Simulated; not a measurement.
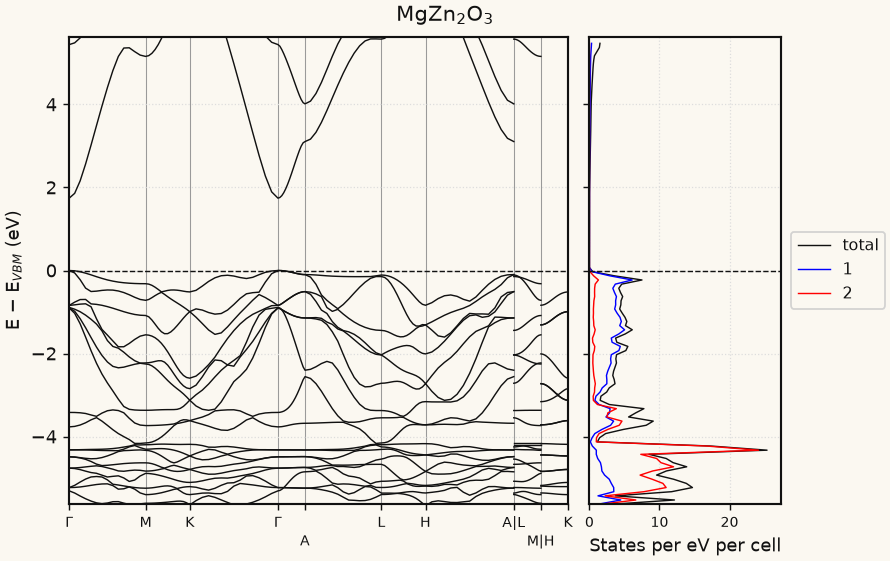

Band structure and density of states. Energies are counted from the top of the valence band. The partial curves are projected on Löwdin-orthogonalised atomic shells.

The material is MgZn₂O₃, space group P-3m1, 6 atoms in the cell.

Computed with an electronic-structure code: DFT PBE, scalar-relativistic, plane waves, PAW, no spin polarisation, 12×12×4 k mesh, 420 eV cutoff.

Q: The numbered curves are projections. Which is which? The candidates: O 2p, Zn 3d.

A: 1 is O 2p; 2 is Zn 3d.

Q: Is there a gap? Give its size, its kind and where the band edges lie.

A: The bands leave a gap. The gap along this path is 1.74 eV and direct: both edges lie at Γ.

Time and hardware: the PBE single point behind this (6 atoms in its input) took 52 s (wall time) on one thread (processor not recorded). The program was a development build.
